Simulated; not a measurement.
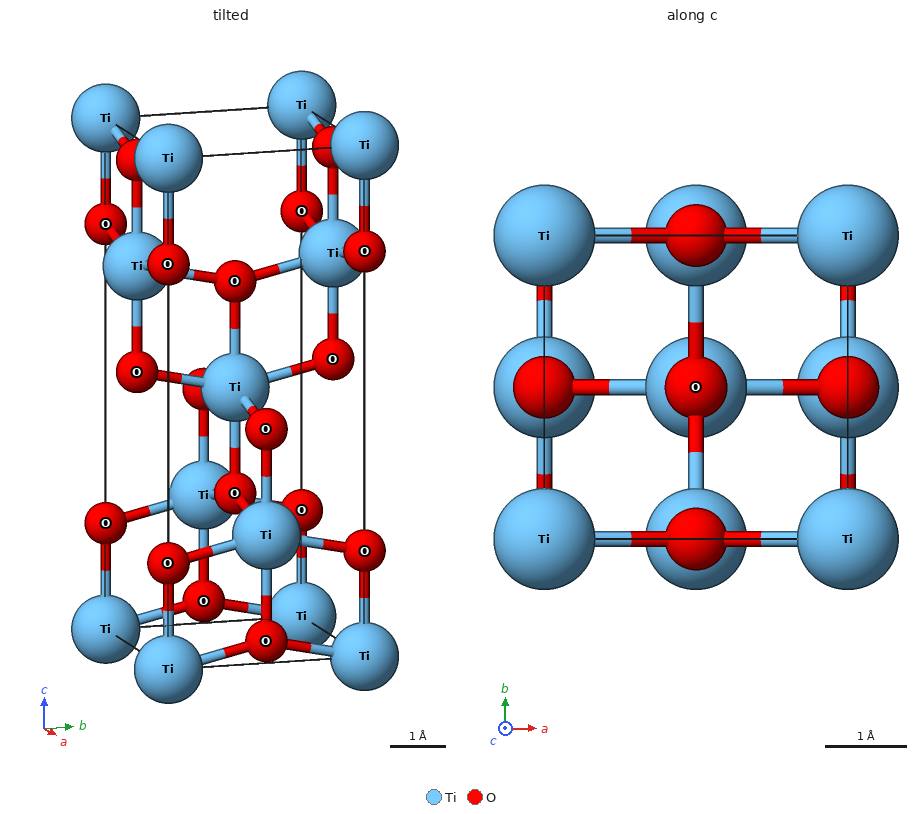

The crystal in a ball-and-stick representation, seen slightly off an axis and along the c axis. The edges of the conventional unit cell are marked.

TiO2, anatase, space group I4_1/amd (No. 141), a = 3.778 Å, b = 3.778 Å, c = 9.584 Å, α = 90.00°, β = 90.00°, γ = 90.00°. Its origin is a structure listed in the Materials Project. Earlier steps of the study may have refined or changed the cell and positions. It went into a calculation with the program.

This one geometry was computed with an electronic-structure code (DFT, plane waves, PAW) at three levels of theory: HSE06, PBE and r2SCAN. It was relaxed beforehand with r2SCAN.

Which level gives the highest pressure at this volume, and what does that say about its equilibrium volume?

Highest: PBE (4.7 GPa), which points to the largest equilibrium volume. Lowest, with the smallest volume: HSE06 (-2.6 GPa). Levels within 0.5 GPa of each other can't be told apart.

How does the band gap change with the level of theory?

PBE: a gap of 2.15 eV, indirect; r2SCAN: a gap of 2.53 eV, indirect; HSE06: a gap of 3.64 eV, indirect.

Collect the results in a table.

| level | cutoff (eV) | k-mesh of the run's cell | gap (eV) | pressure (GPa) |
| --- | --- | --- | --- | --- |
| HSE06 | 420 | 4×4×4 | 3.64 | -2.6 |
| PBE | 420 | 8×8×8 | 2.15 | 4.7 |
| r2SCAN | 500 | 8×8×8 | 2.53 | 0.0 |

Gaps are taken on the k-mesh, the band path or extra points of each run.

Wall-clock times with 6 atoms in the input: PBE single point, 4.6 s; r2SCAN single point, 15 s; HSE06 single point, 49 s. They ran on 4 threads of Arm Neoverse V2. Launch command: `dft run input.yaml --threads 4 --pin off --max-ram 4608MiB --backend cpu --events-out ev --progress --plain --runs-dir out`. This isn't a like-for-like benchmark. The hosts were shared, so the times are rough. The program was a development build.
